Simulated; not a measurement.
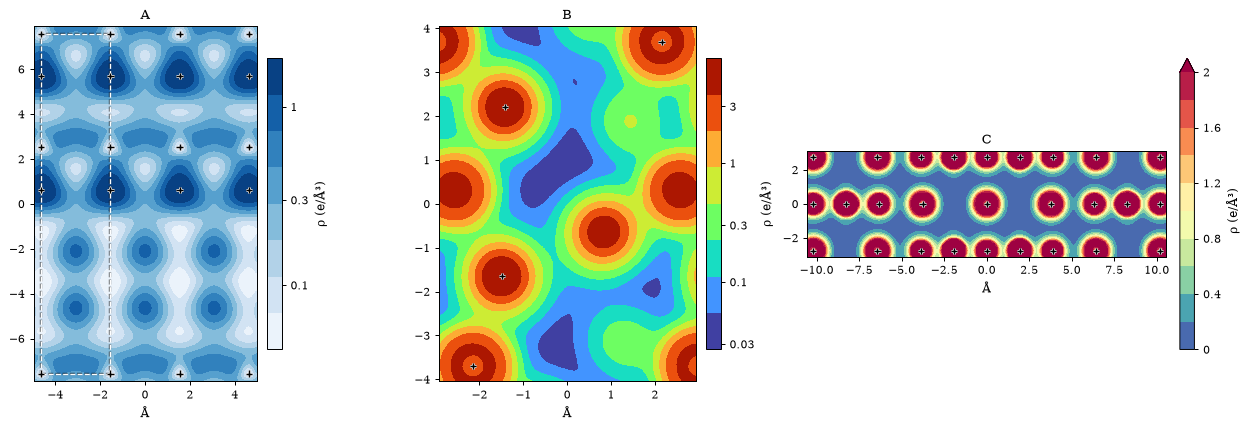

The valence pseudo-density of 3 systems, each on a plane through atoms (crosses mark nuclei in the plane).

Method: DFT, PBE, plane-wave PAW, default files, scalar-relativistic, frozen cores.

System 1: SiC, the (010) plane of the conventional cell. Space group Cmc2₁; not relaxed (largest force 0.7 eV/Å); computed pressure about 3 GPa in this cell.

```xyz
24
Lattice="-3.0778 0.0000 0.0000 0.0000 5.3350 0.0000 0.0000 0.0000 -15.1219" Properties=species:S:1:pos:R:3 pbc="T T T"
Si   -1.5389    1.7750   -2.1473
Si    0.0000    4.4425   -2.1473
Si   -1.5389    3.5600   -9.7083
Si    0.0000    0.8925   -9.7083
Si   -1.5389    5.3313   -7.1965
Si    0.0000    2.6638   -7.1965
Si   -1.5389    0.0037  -14.7575
Si    0.0000    2.6712  -14.7575
Si   -1.5389    3.5440   -4.6690
Si    0.0000    0.8765   -4.6690
Si   -1.5389    1.7910  -12.2300
Si    0.0000    4.4585  -12.2300
C    -1.5389    0.0213   -5.2881
C     0.0000    2.6888   -5.2881
C    -1.5389    5.3137  -12.8491
C     0.0000    2.6462  -12.8491
C    -1.5389    1.8139   -0.2767
C     0.0000    4.4814   -0.2767
C    -1.5389    3.5211   -7.8377
C     0.0000    0.8536   -7.8377
C    -1.5389    3.5798   -2.7703
C     0.0000    0.9123   -2.7703
C    -1.5389    1.7552  -10.3313
C     0.0000    4.4227  -10.3313
```

System 2: Sr$_{3}$Ti$_{2}$O$_{7}$, the (110) plane of the conventional cell. Space group I4/mmm; not relaxed (largest force 1.1 eV/Å); computed pressure about 4 GPa in this cell; computed without spin polarisation.

```xyz
24
Lattice="3.8990 0.0000 0.0000 0.0000 3.8990 0.0000 0.0000 0.0000 20.4000" Properties=species:S:1:pos:R:3 pbc="T T T"
Sr    1.9495    1.9495    0.0000
Sr    0.0000    0.0000   10.2000
Sr    0.0000    0.0000    6.4260
Sr    1.9495    1.9495   16.6260
Sr    1.9495    1.9495    3.7740
Sr    0.0000    0.0000   13.9740
Ti    0.0000    0.0000    1.9380
Ti    1.9495    1.9495   12.1380
Ti    1.9495    1.9495    8.2620
Ti    0.0000    0.0000   18.4620
O     0.0000    0.0000    0.0000
O     1.9495    1.9495   10.2000
O     0.0000    0.0000    3.8760
O     1.9495    1.9495   14.0760
O     1.9495    1.9495    6.3240
O     0.0000    0.0000   16.5240
O     0.0000    1.9495    1.9380
O     1.9495    0.0000   12.1380
O     1.9495    0.0000    1.9380
O     0.0000    1.9495   12.1380
O     1.9495    0.0000    8.2620
O     0.0000    1.9495   18.4620
O     0.0000    1.9495    8.2620
O     1.9495    0.0000   18.4620
```

System 3: ZrO$_{2}$, the (011̄) plane of the conventional cell. Space group P2₁/c; computed pressure about 5 GPa in this cell.

```cif
data_structure
_symmetry_space_group_name_H-M 'P 1'
_symmetry_Int_Tables_number 1
_cell_length_a 5.1487
_cell_length_b 5.2023
_cell_length_c 5.3231
_cell_angle_alpha 90.000
_cell_angle_beta 99.164
_cell_angle_gamma 90.000
_cell_volume 140.76
loop_
_atom_site_label
_atom_site_type_symbol
_atom_site_fract_x
_atom_site_fract_y
_atom_site_fract_z
_atom_site_occupancy
Zr1 Zr 0.27660 0.04214 0.20972 1
Zr2 Zr 0.72340 0.54214 0.29028 1
Zr3 Zr 0.72340 0.95786 0.79028 1
Zr4 Zr 0.27660 0.45786 0.70972 1
O1 O 0.44819 0.75759 0.47887 1
O2 O 0.55181 0.25759 0.02113 1
O3 O 0.55181 0.24241 0.52113 1
O4 O 0.44819 0.74241 0.97887 1
O5 O 0.07018 0.33533 0.34217 1
O6 O 0.92982 0.83533 0.15783 1
O7 O 0.92982 0.66467 0.65783 1
O8 O 0.07018 0.16467 0.84217 1
```

> Which map belongs to which system?

Panel A is system 1, SiC: the plane holds Si and C. Si–C (1.87 Å): ρ at the midpoint is about 0.9 e/Å³. Panel B is system 3, ZrO$_{2}$: the plane holds Zr and O. Zr–O (2.15 Å): the density is about 0.6 e/Å³ at the midpoint. Panel C is system 2, Sr$_{3}$Ti$_{2}$O$_{7}$: the plane holds Sr, Ti and O. Ti–O (1.94 Å): the density is about 0.74 e/Å³ at the midpoint.

Time and hardware: 3 timed runs behind this (inputs of 12 atoms) took 17 to 39 s of wall time each, on one thread of AMD EPYC 9R14 (Zen 4). Launch command: `dft run input.yaml --threads 1 --pin off --max-ram 3072MiB --backend cpu --events-out ev --progress --plain --runs-dir out`. The hosts were shared, so the times are rough. The program was a development build.
